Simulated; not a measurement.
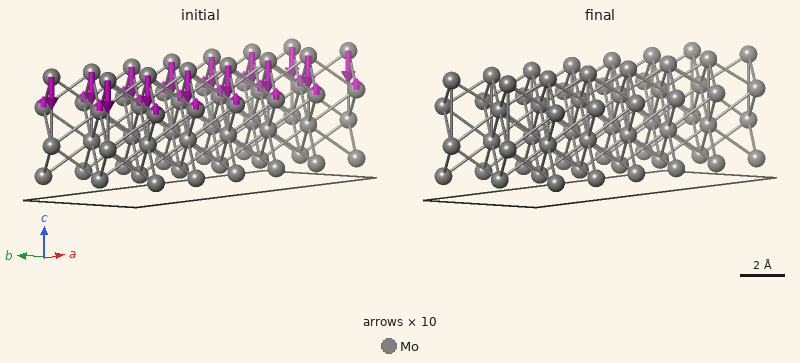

The structure of a slab of composition Mo (cut from the Im-3m phase) before (left) and after (right) a constrained relaxation, at one scale. The purple arrows give the displacements, 10 times their true length.

A ball-and-stick model of the 1 × 2 repeat of the cell, outlined in the plane, without the vacuum (origin shifted), seen from a free direction.

Case: flat (0 0 1) slab. 12 atoms are held fixed.

All numbers below come from an electronic-structure code, DFT PBE, scalar-relativistic, plane waves, PAW. (plane-wave cutoff 420 eV; k-point mesh 2 × 10 × 1; occupations gaussian; smearing width 0.1 eV; no spin polarisation; dipole correction; atoms relaxed in a fixed cell; force threshold 0.02 eV/Å; at most 45 steps)

Q: Summarise the run.

A: After 4 geometry steps the energy has fallen by 1.157 eV per cell of the calculation. Largest force component left free by the constraints: 1.7 eV/Å at the start, 0.00088 eV/Å at the end. The largest moves, 0.15 Å, are those of Mo atoms. The lattice vectors keep their values. Among the contacts that change: Mo–Mo 3.160 → 3.008 Å, Mo–Mo 2.737 → 2.623 Å, Mo–Mo 2.737 → 2.769 Å. Bond angles that change, for instance: Mo–Mo–Mo 109.5° → 116.9°, Mo–Mo–Mo 70.5° → 74.1°. The run took 3 min on 4 threads of Intel(R) Xeon(R) 6975P-C (Granite Rapids), on a shared host, peak memory 4.8 GiB.
